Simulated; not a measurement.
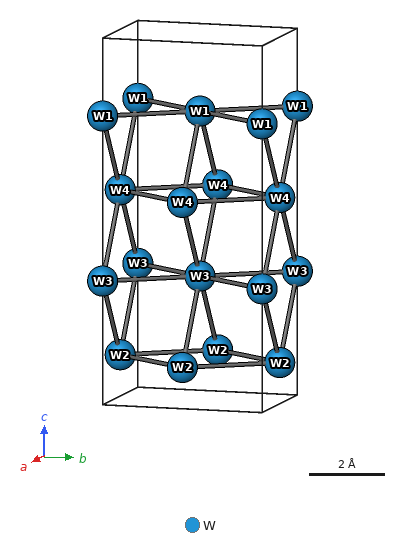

Figure 1. The structure as given in the input (ball-and-stick view of the cell 2 times as large as that of the calculation, set on its symmetry axes, seen slightly off an axis; atoms are numbered from 1 in the order of the input). Near neighbours in the crystal (not all of them lie inside the picture): W has 6 W at 2.76 Å; W has 8 W at 2.76 Å.

# What a change does: single-point calculation on W

System: W (Cmme, 4 atoms in the cell).
Method of run 1: DFT PBE, scalar-relativistic, plane waves, PAW, no spin polarisation.

The structure derives from an entry of the Crystallography Open Database. Text and figures count atoms from 1; the logs count them from 0 in places.

### Input file, run 1
```yaml
crystal:
  lattice:
    - [-1.5917793224, 1.5917793224, -1.5917793224]
    - [-1.5917793224, -1.5917793224, 1.5917793224]
    - [0.0, 7.0742240709, 7.0742240709]
  atoms:
    - { symbol: W, position: [0.0, 0.0, 0.7875390393] }
    - { symbol: W, position: [0.5, 0.5, 0.112505577] }
    - { symbol: W, position: [0.0, 0.0, 0.3375167311] }
    - { symbol: W, position: [0.5, 0.5, 0.5625278852] }
basis:
  ecutwfc: 420
kpoints:
  mp_grid: { grid: [22, 22, 7] }
hamiltonian:
  xc: pbe
scf:
  occupations: { method: gaussian, width: 0.15 }
output:
  forces: true
  stress: true
  eigenvalues: true
```

Launched with:
```bash
dft run input.yaml --threads 2 --pin off --max-ram 5120MiB --backend cpu --events-out ev --progress --plain --runs-dir out
```

Hardware: 2 threads of AMD EPYC (Zen 2), 12 GiB of memory available, shared host.

### Output, shortened to warnings, some set-up lines, iterations and results (run 1)
```
Basis set: ecut = 420 eV, 1439 PW (Γ), exchange–correlation on 40×40×144 points (8 copies of the dense FFT grid, shifted against one another)
Symmetry: 8 space group operations
k-points: 532 of 3388
Initial density: superposition of atomic densities (neutral atoms: chi_scale 0, normalization atom), corrected by the library's trained network
[...]
SCF iter   1: F=—  HF=-41537.687939 eV  |F-HF|=—  |Δ(HF+E_count)|=         —  Δρ=4.39e-3  dr2=2.15e-2  ethr=1.77e-3  ⟨swp⟩=4.6  Hψ=69599  notcnv=0
SCF iter   2: F=—  HF=-41537.686382 eV  |F-HF|=—  |Δ(HF+E_count)|=   1.56e-3  Δρ=2.52e-3  dr2=6.34e-3  ethr=3.83e-5  ⟨swp⟩=1.1  Hψ=22404  notcnv=0  defer=1
SCF iter   3: F=—  HF=-41537.685854 eV  |F-HF|=—  |Δ(HF+E_count)|=   5.28e-4  Δρ=3.12e-4  dr2=1.17e-4  ethr=1.13e-5  ⟨swp⟩=2.0  Hψ=21986  notcnv=0  defer=1
SCF iter   4: F=—  HF=-41537.685853 eV  |F-HF|=—  |Δ(HF+E_count)|=   1.65e-6  Δρ=6.72e-5  dr2=3.91e-6  ethr=2.08e-7  ⟨swp⟩=2.1  Hψ=23422  notcnv=0  defer=1
SCF iter   5: F=—  HF=-41537.685842 eV  |F-HF|=—  |Δ(HF+E_count)|=   1.04e-5  Δρ=1.22e-5  dr2=3.20e-7  ethr=6.98e-9  ⟨swp⟩=2.0  Hψ=24056  notcnv=0  defer=1
SCF iter   6: F=-41537.685842 eV  HF=-41537.685842 eV  |F-HF|=7.81e-9  |Δ(HF+E_count)|=   3.03e-9  Δρ=2.29e-6  dr2=1.07e-8  ethr=1.79e-10  ⟨swp⟩=7.5  Hψ=68890  notcnv=0
SCF 1 converged in 6 iterations: F = -41537.685842 eV  dr2 = 1.07e-8
SCF converged after 6 iterations
Free energy (F): -41537.685842 eV
Harris-Foulkes:  -41537.685842 eV  (|F-HF|=7.81e-9)
Internal energy: -41537.661454 eV  (E = F + TS)
E sigma→0 (E₀):  -41537.673648 eV
Entropy (-TS):   -0.024388 eV (-6.097 meV/atom)
Fermi energy:    19.554275 eV
--- Per-component energies (eV) ---
  E_band       = -489.913881
  E_kinetic    = 1788.581821
  E_local      = -3350.933642  (includes V_loc(G=0)·N_el)
  E_nonlocal   = 2.445125
  E_hartree    = 1258.945219
  E_xc         = -1062.930351
  E_vxc        = -948.779174  (∫ρ·V_xc dr)
  E_paw        = -34249.293775  (= ΣΔE_a)
  E_vpaw       = -499.122190  (= ΣTr[D̂ρ^β])
  E_aug_tail   = -0.000243  (compensation charges beyond the density's cutoff)
  E_ewald      = -5924.475607
  E_smearing   = -0.024388  (= −TS)
  E_closure    = 0.000000  (closes the sum)
  Σ components = -41537.685842   (vs F -41537.685842, Δ=0.00e0)
--- Forces (eV/Å), atoms counted from 1 ---
  atom   1  W      0.00000000     0.87901001     0.87901001
  atom   2  W      0.00000000    -0.87901001    -0.87901001
  atom   3  W      0.00000000    -0.28738871    -0.28738871
  atom   4  W      0.00000000     0.28738871     0.28738871
  max |Σ_I F_I| component: 5.55e-17 eV/Å
--- Stress (GPa, compression-positive) ---
       -9.245303       0.000000       0.000000
       -0.000000     -12.391222      -4.342882
        0.000000      -4.342882     -12.391222
  P = ⅓ Tr σ = -11.3426 GPa (-113.426 kbar)
```

The input of run 2 differs as follows (lines with − go, lines with + come):
```diff
-    - [0.0, 7.0742240709, 7.0742240709]
+    - [0.0, 6.1549852553, 6.1549852553]
-    - { symbol: W, position: [0.0, 0.0, 0.7875390393] }
-    - { symbol: W, position: [0.5, 0.5, 0.112505577] }
-    - { symbol: W, position: [0.0, 0.0, 0.3375167311] }
-    - { symbol: W, position: [0.5, 0.5, 0.5625278852] }
+    - { symbol: W, position: [0.0, 0.0, 0.9051569415] }
+    - { symbol: W, position: [0.5, 0.5, 0.1293081345] }
+    - { symbol: W, position: [0.0, 0.0, 0.3879244035] }
+    - { symbol: W, position: [0.5, 0.5, 0.6465406725] }
```

What does this change do to the results?

With the same functional and potentials, run 2 lies 272.8 meV per atom lower. The pressure goes from −11.34 to 14.26 GPa. The largest force goes from 1.243 to 3.755 eV/Å. The volume per atom goes from 17.92 to 15.60 Å³. The number of SCF iterations is the same. The plane waves at Γ go from 1439 to 1235.

### Output, shortened to warnings, some set-up lines, iterations and results (run 2)
```
Basis set: ecut = 420 eV, 1235 PW (Γ), exchange–correlation on 40×40×120 points (8 copies of the dense FFT grid, shifted against one another)
Symmetry: 8 space group operations
k-points: 532 of 3388
Initial density: superposition of atomic densities (neutral atoms: chi_scale 0, normalization atom), corrected by the library's trained network
[...]
SCF iter   1: F=—  HF=-41538.782083 eV  |F-HF|=—  |Δ(HF+E_count)|=         —  Δρ=4.00e-3  dr2=7.53e-2  ethr=1.77e-3  ⟨swp⟩=4.9  Hψ=70148  notcnv=0
SCF iter   2: F=—  HF=-41538.777905 eV  |F-HF|=—  |Δ(HF+E_count)|=   4.18e-3  Δρ=1.66e-3  dr2=1.09e-2  ethr=1.35e-4  ⟨swp⟩=1.0  Hψ=22344  notcnv=0  defer=1
SCF iter   3: F=—  HF=-41538.777235 eV  |F-HF|=—  |Δ(HF+E_count)|=   6.71e-4  Δρ=5.71e-4  dr2=6.91e-4  ethr=1.95e-5  ⟨swp⟩=1.3  Hψ=17744  notcnv=0  defer=1
SCF iter   4: F=—  HF=-41538.777133 eV  |F-HF|=—  |Δ(HF+E_count)|=   1.02e-4  Δρ=9.48e-5  dr2=3.01e-5  ethr=1.23e-6  ⟨swp⟩=2.0  Hψ=22993  notcnv=0  defer=1
SCF iter   5: F=—  HF=-41538.777113 eV  |F-HF|=—  |Δ(HF+E_count)|=   1.96e-5  Δρ=1.95e-5  dr2=1.95e-7  ethr=5.38e-8  ⟨swp⟩=2.1  Hψ=22268  notcnv=0  defer=1
SCF iter   6: F=-41538.777113 eV  HF=-41538.777113 eV  |F-HF|=1.26e-8  |Δ(HF+E_count)|=   1.22e-8  Δρ=3.17e-6  dr2=1.58e-8  ethr=1.79e-10  ⟨swp⟩=8.1  Hψ=72616  notcnv=0
SCF 1 converged in 6 iterations: F = -41538.777113 eV  dr2 = 1.58e-8
SCF converged after 6 iterations
Free energy (F): -41538.777113 eV
Harris-Foulkes:  -41538.777113 eV  (|F-HF|=1.26e-8)
Internal energy: -41538.754438 eV  (E = F + TS)
E sigma→0 (E₀):  -41538.765776 eV
Entropy (-TS):   -0.022675 eV (-5.669 meV/atom)
Fermi energy:    23.056125 eV
--- Per-component energies (eV) ---
  E_band       = -303.046727
  E_kinetic    = 1806.787406
  E_local      = -2408.204462  (includes V_loc(G=0)·N_el)
  E_nonlocal   = 2.474884
  E_hartree    = 877.298153
  E_xc         = -1070.070809
  E_vxc        = -958.223718  (∫ρ·V_xc dr)
  E_paw        = -34250.506277  (= ΣΔE_a)
  E_vpaw       = -500.475837  (= ΣTr[D̂ρ^β])
  E_aug_tail   = -0.000246  (compensation charges beyond the density's cutoff)
  E_ewald      = -6496.533088
  E_smearing   = -0.022675  (= −TS)
  E_closure    = -0.000000  (closes the sum)
  Σ components = -41538.777113   (vs F -41538.777113, Δ=0.00e0)
--- Forces (eV/Å), atoms counted from 1 ---
  atom   1  W      0.00000000    -2.65490954    -2.65490954
  atom   2  W      0.00000000     2.65490954     2.65490954
  atom   3  W      0.00000000     0.12341593     0.12341593
  atom   4  W      0.00000000    -0.12341593    -0.12341593
  max |Σ_I F_I| component: 1.39e-17 eV/Å
--- Stress (GPa, compression-positive) ---
       10.389609      -0.000000       0.000000
        0.000000      16.198693       6.108584
        0.000000       6.108584      16.198693
  P = ⅓ Tr σ = 14.2623 GPa (142.623 kbar)
```

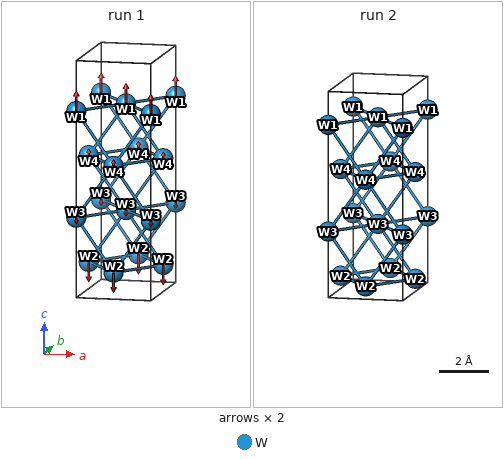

Figure 2. The two input geometries at one scale (ball-and-stick view of the cell 2 times as large as that of the calculation, set on its symmetry axes, seen slightly off an axis). The red arrows on the first give the shifts of the atoms relative to the cell, with their mean removed, magnified 2 times. The largest moves relative to the cell, 0.44 Å, are those of W1 and W2. (The mean shift of all atoms is removed.) Cell: a stays at 3.184 Å, b stays at 4.502 Å, c 10.004 → 8.704 Å (−13.0 %). Volume −13.0 %. Among the contacts that change: W1–W2 3.620 → 2.518 Å.

### The two runs side by side

```tsv
quantity	run 1	run 2
outcome	converged	converged
free energy per atom (eV)	−10384.4215	−10384.6943
energy per atom, smearing taken to zero (eV)	−10384.4184	−10384.6914
gap on the mesh (eV)	0.00	0.00
pressure (GPa)	−11.34	14.26
volume per atom (Å³)	17.92	15.60
largest force (eV/Å)	1.243	3.755
SCF iterations	6	6
irreducible k-points	532	532
plane waves at Γ	1439	1235
wall time (shared host)	19 s	16 s
```

For both runs: Spin–orbit coupling is left out, which matters for W. For run 1: The cell is under a tension of 11.3 GPa at this level, so it is not at its volume of zero pressure. For run 2: The cell is under a pressure of 14.3 GPa at this level, so it is not at its volume of zero pressure.
